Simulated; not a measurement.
PtSe2 (slab)

The calculation's input:

```
crystal:
  lattice:
    - [3.707035773, 0.0, 0.0]
    - [-1.8535178865, 3.2103871521, 0.0]
    - [0.0, 0.0, 22.7981619012]
  atoms:
    - { symbol: Se, position: [0.6666666667, 0.3333333333, 0.1973843339] }
    - { symbol: Pt, position: [0.0, 0.0, 0.2554828982] }
    - { symbol: Se, position: [0.3333333333, 0.6666666667, 0.3135814625] }
    - { symbol: Se, position: [0.3333333333, 0.6666666667, 0.4763138799] }
    - { symbol: Pt, position: [1.0, 1.0, 0.5344124442] }
    - { symbol: Se, position: [0.6666666667, 0.3333333333, 0.5925110086] }
basis:
  ecutwfc: 420
kpoints:
  mp_grid: { grid: [9, 9, 1] }
hamiltonian:
  xc: pbe
  pseudopotentials: { kind: paw, paw: { folder: soft_1 } }
  dispersion: d3bj
scf:
  occupations: { method: gaussian, width: 0.05 }
output:
  forces: true
  eigenvalues: true
  write_density: true
  write_potential: true
  elf: true
  volumetric_format: npy
efield:
  axis: 3
  dipole_correction: true
  ramp_width: 0.04
```

Command:

```sh
dft run input.yaml --threads 2 --pin off --max-ram 6144MiB --backend cpu --events-out ev --progress --plain --runs-dir out
```

A point of a scan over the structure, not its minimum; PAW files of the earlier set (soft_1).

Theory: DFT PBE+D3(BJ), scalar-relativistic, plane waves, PAW.

In a PAW calculation such maps are meaningful between the atoms, not at the nuclei.

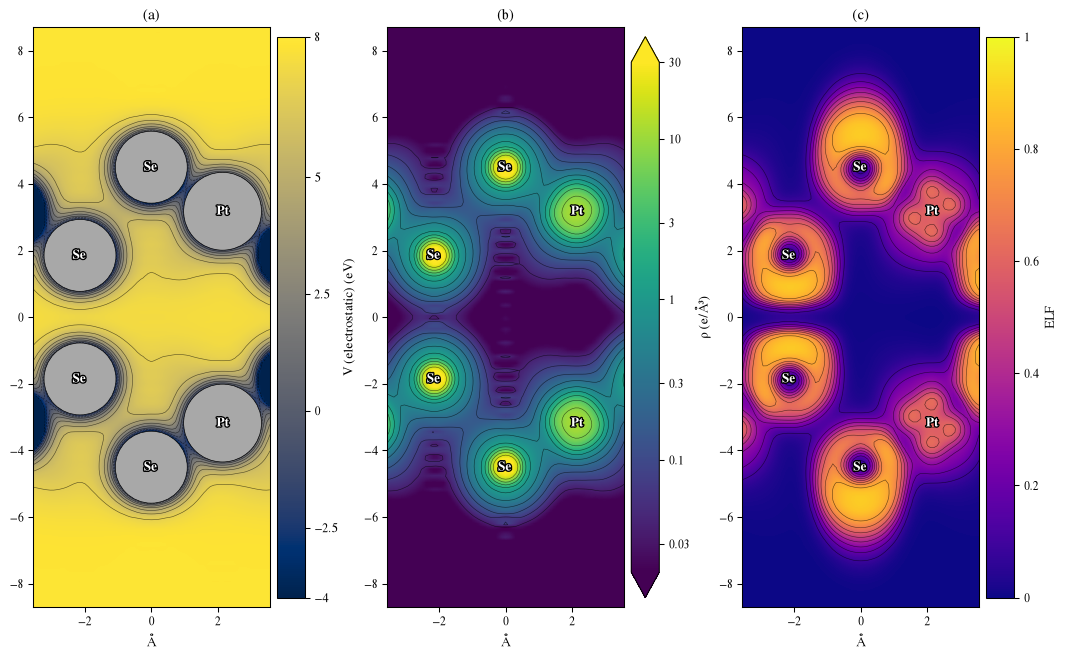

Figure 1. (a) electrostatic potential (local pseudopotential plus Hartree) felt by an electron; (b) valence pseudo-density; (c) ELF on the (110) plane of the calculation cell, a cut from vacuum to vacuum. Grey discs cover the atomic cores in the potential map.

What does the map show?

The plane passes through Se and Pt nuclei. Pt–Se (2.52 Å): the density is about 0.57 e/Å³ at the midpoint; the ELF is about 0.50 at the midpoint. The density dies away to nearly zero in the vacuum. The features right at Pt lie inside the PAW spheres, where the map follows smoothed inner orbitals and isn't to be read closely. Outside the cores the potential energy rises away from the atoms and is highest in the vacuum; its zero is arbitrary.

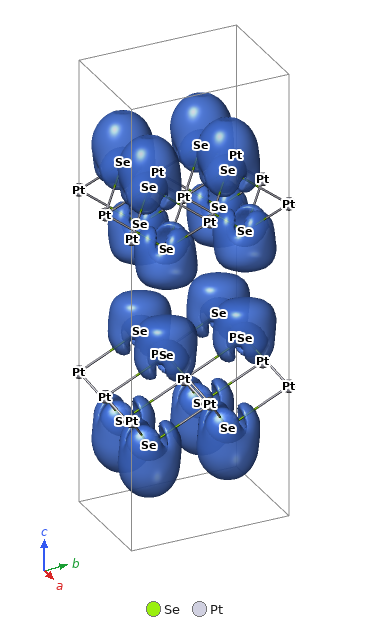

Figure 2. Isosurface of the electron localisation function at 0.7 (blue), seen slightly off an axis. Only the valence region is drawn (cores and ρ < 0.01 e/Å³ removed). Sticks mark near contacts.

Identify the bonds, lone pairs and shells in this picture.

The surface consists of four regions wrapped around Se (the valence shell of each), counted in one cell of 6 atoms. Counts are for one cell; the picture repeats the cell along the surface.

Metal or insulator at this level of theory?

It is gapped, with a Kohn–Sham gap of 0.98 eV on the k-point mesh, an upper bound to the gap of this method.

Time and hardware: a run of the PBE+D3(BJ) single point behind this (6 atoms in its input) needed 15 s of wall time on 2 threads of AMD EPYC 7R43 (Zen 3), with a peak memory of 0.63 GiB. The host was shared with other jobs. The program was a development build.
